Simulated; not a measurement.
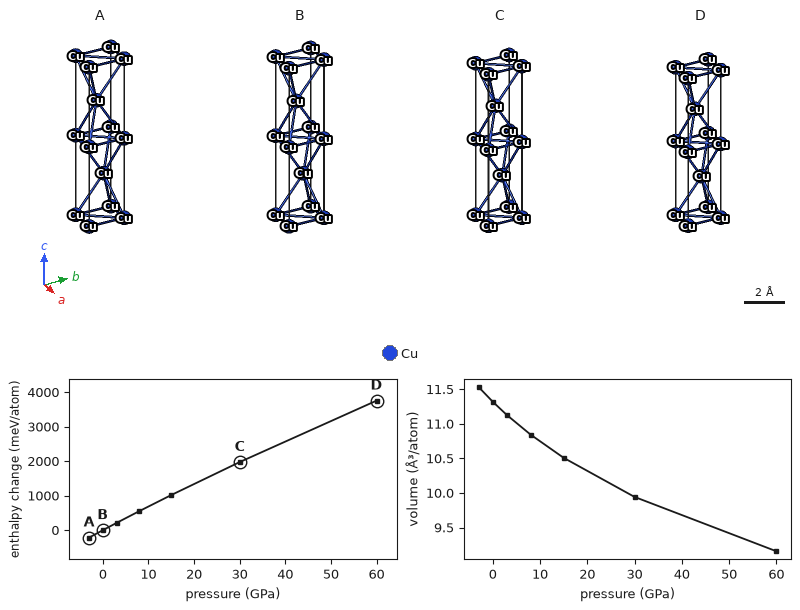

Members of a series of calculations on crystalline Cu (set up in P6_3/mmc), marked on the first curve. A ball-and-stick model of the cell of the calculation, seen slightly off an axis.

The calculation used DFT PBEsol, scalar-relativistic, plane waves, PAW. Set-up: plane-wave cutoff 420 eV; occupations gaussian; smearing width 0.1 eV; no spin polarisation. The k-mesh is chosen for each cell (18×18×6, 24×24×6).

**Describe the series.**

The structure is relaxed at several pressures. A (pressure −3.0 GPa): enthalpy change −214 meV/atom, volume 11.53 Å³ per atom. B (pressure 0.0 GPa): enthalpy change 0.0 meV/atom, volume 11.32 Å³ per atom. C (pressure 30.0 GPa): enthalpy change 1975 meV/atom, volume 9.94 Å³ per atom. D (pressure 60.0 GPa): enthalpy change 3757 meV/atom, volume 9.16 Å³ per atom. The rest compares A with D. Cell: a = b 2.536 → 2.348 Å (−7.4 %), c 8.286 → 7.675 Å (−7.4 %). Volume −20.6 %. Among the bonded contacts that change: Cu–Cu 2.536 → 2.348 Å.

Run times: 7 of the runs behind this (inputs of 4 atoms) took 28 to 94 s of wall time each (median 62 s), on one thread of AMD EPYC 9R45 (Zen 5) or Arm Neoverse V2. For example: PBEsol cell relaxation, 28 s. The hosts were shared with other jobs. The program was a development build.
